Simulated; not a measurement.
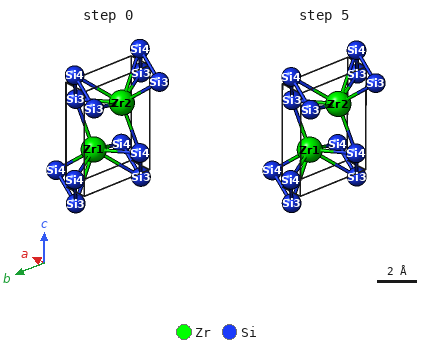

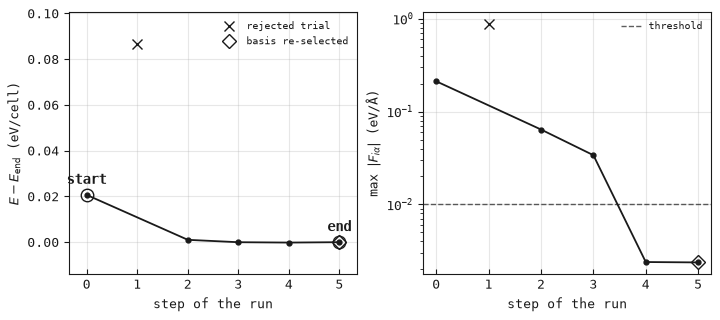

First and last geometry of a relaxation of a crystal of ZrSi (set up in Cmcm), with the history of the run. Style: ball-and-stick. Shown: the cell of the calculation, from a free direction.

Case: film's bulk on the substrate's plane, third vector and atoms relaxed.

Level of theory: DFT PBE, scalar-relativistic, plane waves, PAW. Set-up: plane-wave cutoff 420 eV; k-point mesh 9 × 9 × 7; occupations gaussian; smearing width 0.1 eV; no spin polarisation; cell relaxed at fixed a, b, gamma; force threshold 0.01 eV/Å; at most 50 steps.

### What do the curves and the structures tell?

It converged. Over 3 accepted moves (5 points after the start) the energy falls by 20.7 meV per cell of the calculation. The largest force component goes from 0.21 to 0.0024 eV/Å. Pressure: 2.50 GPa at the start and 4.74 GPa at the end. The line search rejected the trial step at point 1 of the run. The SCF was repeated once at an unchanged geometry on a basis and grid sized afresh for the cell, which shifted the energy by 0.2 meV per cell of the calculation at most. The largest moves relative to the cell, 0.014 Å, are those of Zr1 and Zr2. Zr2 goes along [0 −1 −2]. Largest moves by element: Zr 0.014 Å, Si 0.003 Å. The volume changes by −1.6 %, with a = b unchanged at 3.697 Å, c 5.425 → 5.350 Å (−1.4 %), α 109.9° → 110.2°. Some distances before and after: Zr1–Si3 2.818 → 2.764 Å, Zr1–Zr2 3.378 → 3.340 Å, Si3–Si4 2.447 → 2.426 Å, Zr1–Si3 (another image) 2.937 → 2.918 Å. The space group stays Cmcm (No. 63).

The PBE cell relaxation behind this (4 atoms in its input) took 28 s on 4 threads of Intel Xeon Platinum 8375C (Ice Lake), with a peak memory of 0.58 GiB. The command was `dft run input.yaml --threads 4 --pin off --max-ram 10240MiB --backend cpu --events-out ev --progress --plain --runs-dir out`. The host was shared, so the time is rough. The program was a development build.
